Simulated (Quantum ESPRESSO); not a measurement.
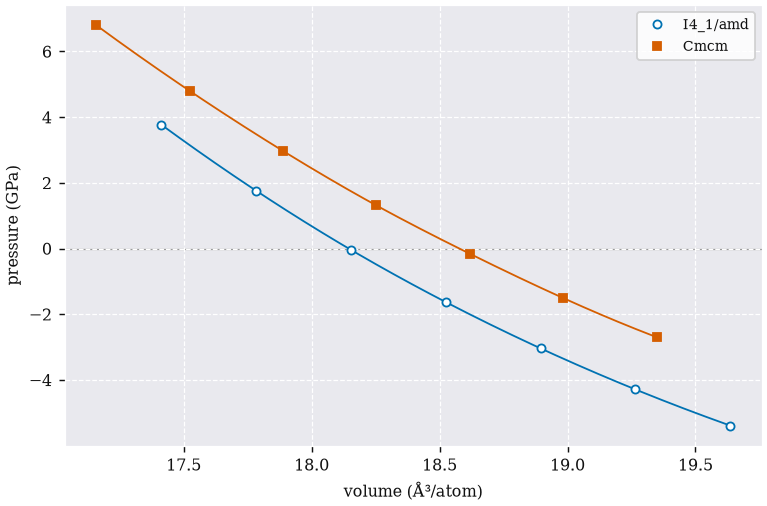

Figure. Pressure against volume, with one curve for each structure, for Ge.

Settings that differ: I4_1/amd: k mesh 4×4×4; Cmcm: k mesh 7×7×4.

The fitted equilibrium volumes, smallest first, are I4_1/amd 18.150, Cmcm 18.581 Å³/atom. The fitted bulk moduli, smallest first, are Cmcm 72.4, I4_1/amd 82.9 GPa. For I4_1/amd, the pressure falls from 3.77 GPa at volume 17.41 Å³/atom to −5.39 GPa at 19.64 Å³/atom, and changes sign near 18.15 Å³/atom. For Cmcm, the pressure falls from 6.80 GPa at volume 17.16 Å³/atom to −2.70 GPa at 19.35 Å³/atom, and changes sign near 18.58 Å³/atom.

How it was computed, with Quantum ESPRESSO 7.5: plane-wave DFT, no spin polarisation; energies at scaled volumes of the given cell, shape and fractions fixed, counted from the fit's minimum, third-order Birch-Murnaghan fit. Level: r2SCAN.

```csv
setting,value
occupations,Fermi–Dirac
smearing width,0.05 eV
potentials,SG15 PBE 1.2
wave cutoff,952.4 eV
density cutoff,3810 eV
```

Caveats: coarse k mesh (I4_1/amd); potentials made for another functional; the atomic fractions, and in a volume scan the shape, are frozen while scaling, which makes layered, chain and framework solids too stiff.

Run times: of two timed runs behind this (r2SCAN equation of state; inputs of 2 atoms), the shorter took 6.7 min of wall time and the longer 8.5 min, on 2 MPI ranks of Intel Xeon 6975P-C (Granite Rapids) or Intel Xeon Platinum 8559C (Emerald Rapids). Launch command: `OMP_NUM_THREADS=1 mpirun -n 2 pw.x -nk 2 -in pw.in > pw.out`. The hosts were shared with other jobs.
